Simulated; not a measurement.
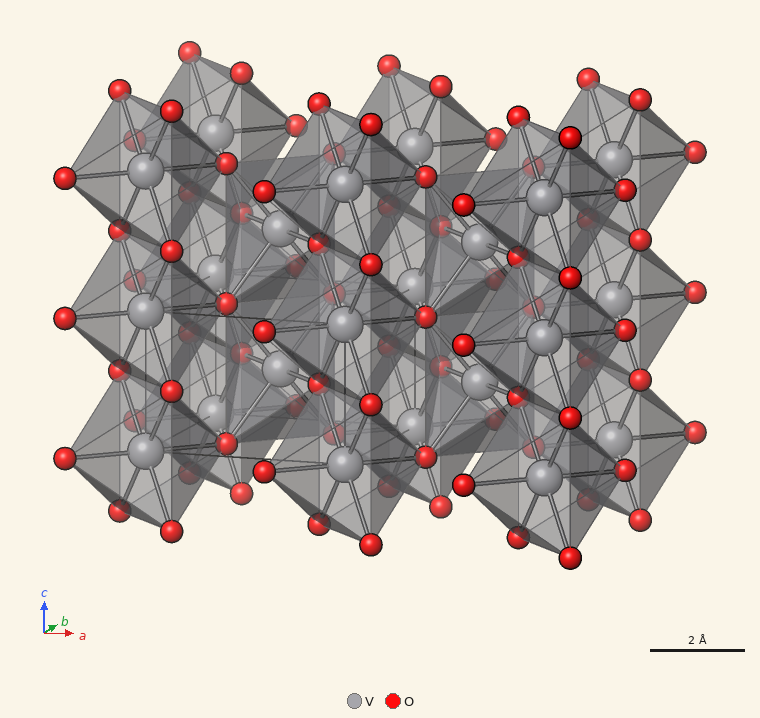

The structure (polyhedral view of the cell of the calculation, repeated 2 × 1 × 2, seen slightly off an axis; polyhedra are completed across the faces of the cell).

## Single-point calculation of VO2

The run: single-point calculation of VO2 (P4₂/mnm, 6 atoms in the cell). Method and program: DFT PBE, scalar-relativistic, plane waves, PAW, spin-polarised.

The structure derives from a Materials Project entry. It belongs to a series of runs on one base structure; here: structure listed in a database for this formula (P4_2/mnm, No. 136). Figures and captions count atoms from 1; the log counts them from 0 in places.

**The program's output**
```
Engine: dft, x86_64-unknown-linux-gnu
Pseudopotentials: kind: paw
Pseudopotential: V, paw, valence charge 13, recommended cutoff 420 eV (normal), V.paw
Pseudopotential: O, paw, valence charge 6, recommended cutoff 420 eV (normal), O.paw
Functional definition: PBE
  parameter kappa = 0.804
  parameter beta = 0.06672455060314922
  exchange = pbe_x(kappa = kappa, mu = beta*pi^2/3)
  correlation = pbe_c(beta = beta)
Crystal: 6 atoms, lattice volume = 61.848 Å³
Basis set: ecut = 420 eV, 1195 PW (Γ), exchange–correlation on 64×64×48 points (8 copies of the dense FFT grid, shifted against one another)
Bands: 33, of which v1, the nominal top of the filled ones, is band 25 counted from 1 (24 counted from 0)
Symmetry: 16 space group operations
Space group: P42/mnm (ITA 136), of the structure as read, at distance tolerance 4.0e-5 Å
Magnetic group: BNS 136.495 (UNI 1155), of the structure as read, at distance tolerance 4.0e-5 Å
k-points: 24 of 96
Non-local potential: V, projectors of the file, l = 0: 3, l = 1: 2, l = 2: 3, l = 3: 1
Non-local potential: O, projectors of the file, l = 0: 2, l = 1: 2, l = 2: 1
PAW form: soft (Blöchl's): semilocal exchange-correlation on the pseudo side does not see the compensation charge
PAW one-centre angular grid: V, 590 points (default); XC on 64 Gauss nodes
PAW one-centre angular grid: O, 110 points (default); XC on 64 Gauss nodes
Initial density: superposition of atomic densities (chi_scale 0.1, normalization cell, long waves kept (reshape's long-wave potential 0.00 eV rms))
Starting moments: Σ|m| = 4 μB on 2 of 6 sites
Initial wavefunctions: pseudopotential atomic-orbital guess
Functional: x = pbe(κ = 0.804, μ = 0.2195149727645171), c = pbe(β = 0.06672455060314922)
SCF iter   1: F=—  HF=-8098.058949 eV  |F-HF|=—  |Δ(HF+E_count)|=         —  Δρ=6.71e-2 (↑3.52e-2 ↓6.71e-2)  dr2=2.00e0  dr2_m=1.17e0  M=2.000 μB ∫|m|=3.063 μB  β_m=0.30  ethr=3.10e-3  ⟨swp⟩=5.1  Hψ=5226  notcnv=0
preconditioner: auto → Kerker (q_TF=auto, 2.633 Å⁻¹)  [metal: Δε(μ)=0.003 eV  Ē_g=8.958 eV  σ=0.100 eV  W_gap=0.02  n_scr=18 (ndim 8)  ℏωp=27.5 eV  f_vac=0.000  D(μ)=6.58/eV (n_scr^D=80)]
spin=Collinear: Kerker preconditioning applied to the charge; magnetization (m = ρ↑ − ρ↓) channel mixes plain (no charge-response kernel on spin).
SCF iter   2: F=—  HF=-8098.173064 eV  |F-HF|=—  |Δ(HF+E_count)|=   1.14e-1  Δρ=4.40e-2 (↑3.48e-2 ↓4.40e-2)  dr2=7.84e-1  dr2_m=7.09e-1  M=2.000 μB ∫|m|=2.856 μB  β_m=0.30  ethr=3.10e-3  ⟨swp⟩=2.0  Hψ=2228  notcnv=0  defer=89
SCF iter   3: F=—  HF=-8098.286271 eV  |F-HF|=—  |Δ(HF+E_count)|=   1.13e-1  Δρ=3.19e-2 (↑2.56e-2 ↓3.19e-2)  dr2=4.06e-1  dr2_m=3.81e-1  M=2.000 μB ∫|m|=2.816 μB  β_m=0.30  ethr=1.57e-3  ⟨swp⟩=2.0  Hψ=1755  notcnv=0  defer=89
SCF iter   4: F=—  HF=-8098.349014 eV  |F-HF|=—  |Δ(HF+E_count)|=   6.27e-2  Δρ=2.28e-2 (↑2.28e-2 ↓1.79e-2)  dr2=4.41e-2  dr2_m=2.22e-1  M=2.000 μB ∫|m|=2.739 μB  β_m=0.30  ethr=8.11e-4  ⟨swp⟩=2.0  Hψ=2606  notcnv=0  defer=89
SCF iter   5: F=—  HF=-8098.399143 eV  |F-HF|=—  |Δ(HF+E_count)|=   5.01e-2  Δρ=1.57e-2 (↑1.57e-2 ↓1.35e-2)  dr2=6.89e-3  dr2_m=1.19e-1  M=2.000 μB ∫|m|=2.706 μB  β_m=0.30  ethr=8.81e-5  ⟨swp⟩=2.5  Hψ=2860  notcnv=0  defer=88
SCF iter   6: F=—  HF=-8098.423916 eV  |F-HF|=—  |Δ(HF+E_count)|=   2.48e-2  Δρ=1.07e-2 (↑1.07e-2 ↓1.06e-2)  dr2=2.71e-3  dr2_m=6.35e-2  M=2.000 μB ∫|m|=2.688 μB  β_m=0.30  ethr=1.38e-5  ⟨swp⟩=2.3  Hψ=2533  notcnv=0  defer=88
SCF iter   7: F=—  HF=-8098.438395 eV  |F-HF|=—  |Δ(HF+E_count)|=   1.45e-2  Δρ=8.31e-3 (↑7.34e-3 ↓8.31e-3)  dr2=1.28e-3  dr2_m=3.46e-2  M=2.000 μB ∫|m|=2.671 μB  β_m=0.30  ethr=5.43e-6  ⟨swp⟩=2.0  Hψ=3037  notcnv=0  defer=88
SCF iter   8: F=—  HF=-8098.444498 eV  |F-HF|=—  |Δ(HF+E_count)|=   6.10e-3  Δρ=5.99e-3 (↑5.80e-3 ↓5.99e-3)  dr2=2.05e-4  dr2_m=1.97e-2  M=2.000 μB ∫|m|=2.653 μB  β_m=0.30  ethr=2.56e-6  ⟨swp⟩=2.3  Hψ=2459  notcnv=0  defer=88
Mixer restart at iter 8: flushing history
spin-set hold released at iteration 8 (site moments contracting): the magnetisation degrees of freedom join the quasi-Newton model from the next iteration; the mixer history was flushed
SCF iter   9: F=—  HF=-8098.447990 eV  |F-HF|=—  |Δ(HF+E_count)|=   3.49e-3  Δρ=4.47e-3 (↑4.47e-3 ↓4.44e-3)  dr2=1.18e-4  dr2_m=1.12e-2  M=2.000 μB ∫|m|=2.640 μB  β_m=0.65  ethr=4.09e-7  ⟨swp⟩=2.0  Hψ=2689  notcnv=0  defer=88
SCF iter  10: F=—  HF=-8098.452910 eV  |F-HF|=—  |Δ(HF+E_count)|=   4.92e-3  Δρ=7.27e-4 (↑7.27e-4 ↓6.54e-4)  dr2=3.55e-4  dr2_m=1.45e-4  M=2.000 μB ∫|m|=2.595 μB  β_m=0.81  ethr=2.35e-7  ⟨swp⟩=3.0  Hψ=2945  notcnv=0  defer=88
SCF iter  11: F=—  HF=-8098.453066 eV  |F-HF|=—  |Δ(HF+E_count)|=   1.56e-4  Δρ=9.21e-4 (↑9.21e-4 ↓2.84e-4)  dr2=7.47e-4  dr2_m=6.85e-5  M=2.000 μB ∫|m|=2.584 μB  β_m=0.78  ethr=2.35e-7  ⟨swp⟩=2.1  Hψ=2798  notcnv=0  defer=88
SCF iter  12: F=—  HF=-8098.453022 eV  |F-HF|=—  |Δ(HF+E_count)|=   4.42e-5  Δρ=2.13e-4 (↑2.13e-4 ↓9.56e-5)  dr2=2.32e-5  dr2_m=6.66e-6  M=2.000 μB ∫|m|=2.580 μB  β_m=0.89  ethr=2.35e-7  ⟨swp⟩=2.0  Hψ=2667  notcnv=0  defer=88
SCF iter  13: F=—  HF=-8098.452901 eV  |F-HF|=—  |Δ(HF+E_count)|=   1.21e-4  Δρ=8.72e-5 (↑8.72e-5 ↓1.92e-5)  dr2=3.94e-6  dr2_m=9.62e-7  M=2.000 μB ∫|m|=2.577 μB  β_m=0.94  ethr=4.65e-8  ⟨swp⟩=2.2  Hψ=2511  notcnv=0  defer=88
SCF iter  14: F=—  HF=-8098.452902 eV  |F-HF|=—  |Δ(HF+E_count)|=   1.38e-6  Δρ=1.63e-5 (↑8.58e-6 ↓1.63e-5)  dr2=1.99e-7  dr2_m=4.29e-8  M=2.000 μB ∫|m|=2.577 μB  β_m=0.97  ethr=7.89e-9  ⟨swp⟩=2.0  Hψ=2648  notcnv=0  defer=88
SCF iter  15: F=-8098.452902 eV  HF=-8098.452902 eV  |F-HF|=2.38e-8  |Δ(HF+E_count)|=   2.94e-8  Δρ=4.09e-6 (↑4.09e-6 ↓4.08e-6)  dr2=2.41e-8  dr2_m=2.56e-9  M=2.000 μB ∫|m|=2.577 μB  ethr=2.00e-10  ⟨swp⟩=7.4  Hψ=5494  notcnv=0
SCF 1 converged in 15 iterations: F = -8098.452902 eV  dr2 = 2.41e-8
  greatest PAW one-centre occupation: 1.000 electrons in one spin orbital (limit 2), on the V atom at site 1 (counted from 0), in its partial waves of l = 0
```

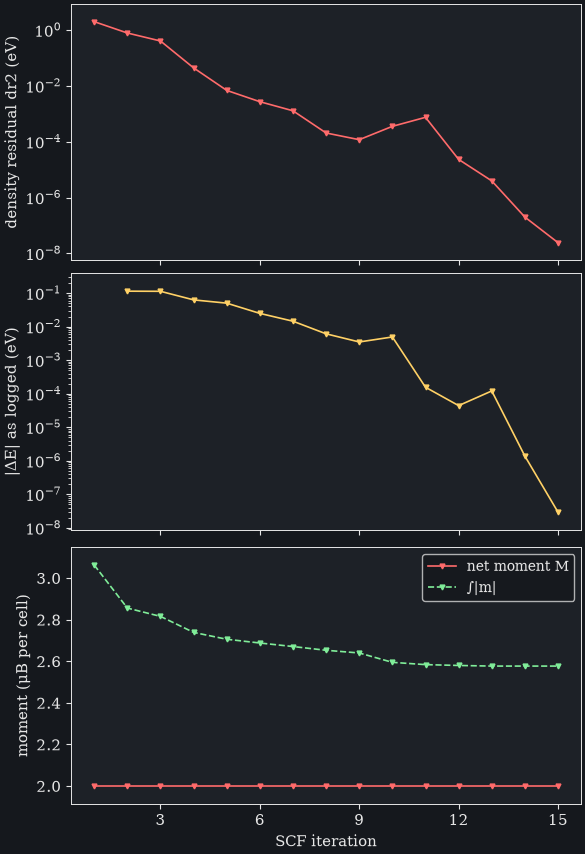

Convergence of the self-consistent field: density residual dr2, size of the energy change and magnetic moment against the SCF iteration. The residual falls unevenly and jumps up by a factor of two or more 2 times on the way down. The net moment stays at 2.0 μB per cell.

```
SCF converged after 15 iterations
Magnetization: 2.0000 μB (26.0000 up, 24.0000 down)
Absolute magnetization: 2.5770 μB (∫|ρ↑−ρ↓|, with the PAW one-centre terms)
Spin contamination: 0.0491 ħ² per cell (⟨S²⟩ above its minimum at these occupations)
Per-site moments (μB) at R_I (Å): [(0.8600485883331553, 0.7878592977447664), (0.8600485883331546, 0.7878592977447664), (-0.06536260500581256, 0.7878592977447665), (-0.06536260500581248, 0.7878592977447664), (-0.06536260500581238, 0.7878592977447664), (-0.06536260500581254, 0.7878592977447664)]
Free energy (F): -8098.452902 eV
Harris-Foulkes:  -8098.452902 eV  (|F-HF|=2.38e-8)
Internal energy: -8098.422561 eV  (E = F + TS)
E sigma→0 (E₀):  -8098.437732 eV
Entropy (-TS):   -0.030342 eV (-5.057 meV/atom)
Fermi energy:    10.142126 eV
--- Per-component energies (eV) ---
  E_band       = -473.503139
  E_kinetic    = 1362.913202
  E_local      = -3594.822186  (includes V_loc(G=0)·N_el)
  E_nonlocal   = 91.797009
  E_hartree    = 1448.330110
  E_xc         = -553.533941
  E_vxc        = -703.965753  (∫ρ·V_xc dr)
  E_paw        = -2850.432731  (= ΣΔE_a)
  E_vpaw       = -526.102996  (= ΣTr[D̂ρ^β])
  E_aug_tail   = 0.010358  (compensation charges beyond the density's cutoff)
  E_ewald      = -4002.684383
  E_smearing   = -0.030342  (= −TS)
  E_closure    = -0.000000  (closes the sum)
  Σ components = -8098.452902   (vs F -8098.452902, Δ=0.00e0)
--- Forces (eV/Å), atoms counted from 1 ---
  atom   1  V      0.00000000    -0.00000000     0.00000000
  atom   2  V      0.00000000    -0.00000000    -0.00000000
  atom   3  O      0.14577138     0.14577138    -0.00000000
  atom   4  O     -0.14577138    -0.14577138     0.00000000
  atom   5  O      0.14577138    -0.14577138    -0.00000000
  atom   6  O     -0.14577138     0.14577138     0.00000000
  max |Σ_I F_I| component: 5.55e-17 eV/Å
--- Stress (GPa, compression-positive) ---
       -3.029678       0.000000       0.000000
        0.000000      -3.029678       0.000000
        0.000000       0.000000     -20.541179
  P = ⅓ Tr σ = -8.8668 GPa (-88.668 kbar)
--- Band table (eV; the first three rows and the last of 48) ---
  k-point 0 ↑: bands = ["-55.8409", "-55.8325", "-29.6615", "-29.6615", "-29.6057", "-29.5843", "-29.5742", "-29.5742", "-9.4181", "-8.0166", "-7.5329", "-7.5329", "2.8602", "3.4229", "3.9167", "4.9924", "4.9924", "6.3424", "6.3424", "6.4971", "8.1614", "8.5827", "8.5827", "9.0815", "9.3447", "9.6392", "9.8014", "9.8121", "9.8121", "11.9874", "12.0334", "13.9816", "13.9816"]
  k-point 1 ↑: bands = ["-55.8368", "-55.8296", "-29.6530", "-29.6530", "-29.6492", "-29.6310", "-29.5710", "-29.5710", "-9.1983", "-7.9539", "-7.5963", "-7.5963", "3.1814", "3.6278", "4.2077", "4.8079", "4.8079", "5.8314", "6.7501", "6.7501", "7.1235", "7.8673", "7.8673", "8.7366", "9.7944", "9.8610", "9.8790", "10.3805", "10.3805", "11.8749", "12.3269", "13.6105", "13.6105"]
  k-point 2 ↑: bands = ["-55.8282", "-55.8240", "-29.7343", "-29.7241", "-29.6358", "-29.6358", "-29.5646", "-29.5646", "-8.6659", "-7.9079", "-7.7232", "-7.7232", "3.8637", "4.0076", "4.8094", "4.8094", "4.9434", "5.0400", "5.7828", "6.7115", "6.7115", "7.3341", "7.3341", "7.6587", "9.9580", "10.2408", "10.2666", "11.0504", "11.0504", "11.4357", "12.8529", "13.1960", "13.1960"]
  k-point 23 ↓: bands = ["-54.6704", "-54.6704", "-28.6277", "-28.6277", "-28.6080", "-28.6080", "-28.3448", "-28.3448", "-8.0726", "-8.0726", "-7.9983", "-7.9983", "3.9797", "3.9797", "4.0694", "4.0694", "5.3841", "5.3841", "6.2360", "6.2360", "7.5051", "7.5051", "8.2828", "8.2828", "11.3725", "11.3725", "11.7205", "11.7205", "11.7482", "11.7482", "13.5999", "13.5999", "14.3056"]
--- Löwdin populations: 6 sites ---
  site symbol       q [e]    m [muB]
     0      V     11.6090     1.1551
     1      V     11.6090     1.1551
     2      O      6.6548    -0.0817
     3      O      6.6548    -0.0817
     4      O      6.6548    -0.0817
     5      O      6.6548    -0.0817
  spilling = 0.003258 (of n_electrons = 50.000000)
```

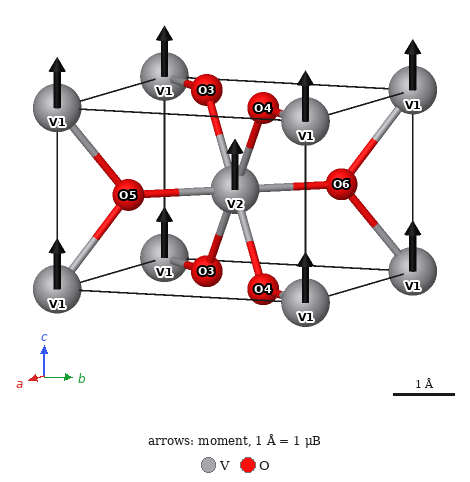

Magnetic moments of the sites as black arrows (ball-and-stick view of the cell of the calculation, seen slightly off an axis; atoms are numbered from 1 in the order of the input); small moments hardly show. The run is collinear, so the axis drawn is arbitrary. Site moments: V1, V2 (0.86 μB); all 4 O atoms (−0.07 μB). They are counted near the atoms and needn't add up to the moment of the cell.

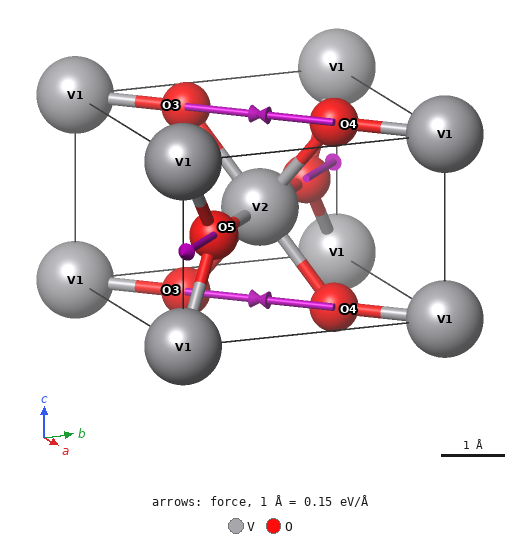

Forces on the atoms as pink arrows (ball-and-stick view of the cell of the calculation, seen slightly off an axis; atoms are numbered from 1 in the order of the input). The largest act on all 4 O atoms (0.21 eV/Å). The geometry is not a stationary point of this energy.

This output came from the following input.

**The input**
```yaml
crystal:
  lattice:
    - [4.5072020454, 0.0, 0.0]
    - [0.0, 4.5072020454, 0.0]
    - [0.0, 0.0, 3.04445]
  atoms:
    - { symbol: V, position: [0.0, 0.0, 0.0], spin: 2.0 }
    - { symbol: V, position: [0.5, 0.5, 0.5], spin: 2.0 }
    - { symbol: O, position: [0.299642, 0.299642, 0.0] }
    - { symbol: O, position: [0.700358, 0.700358, 0.0] }
    - { symbol: O, position: [0.799642, 0.200358, 0.5] }
    - { symbol: O, position: [0.200358, 0.799642, 0.5] }
basis:
  ecutwfc: 420
kpoints:
  mp_grid: { grid: [4, 4, 6] }
hamiltonian:
  xc: pbe
scf:
  occupations: { method: gaussian, width: 0.1 }
  lower_state_search: "off"
output:
  forces: true
  stress: true
  eigenvalues: true
  populations: true
magnetization:
  spin_polarized: true
```

Launched with:
```bash
dft run input.yaml --threads 1 --pin off --max-ram 2560MiB --backend cpu --events-out ev --progress --plain --runs-dir out
```

**Key numbers**

```csv
quantity,value
outcome,converged
space group (tolerance 0.01 Å),P4₂/mnm (136)
electrons treated,50
free energy,−8098.4529 eV
Fermi energy,10.142 eV
gap on the k-point mesh,none (metallic)
net moment of the cell,2.00 μB
integrated absolute moment,2.58 μB
pressure,−8.87 GPa
largest force (length of the vector),0.206 eV/Å
hardware,"1 thread of Intel Xeon (Sapphire Rapids), 192 GiB of memory available, shared host"
wall time,7.9 s
peak memory,0.41 GiB
```
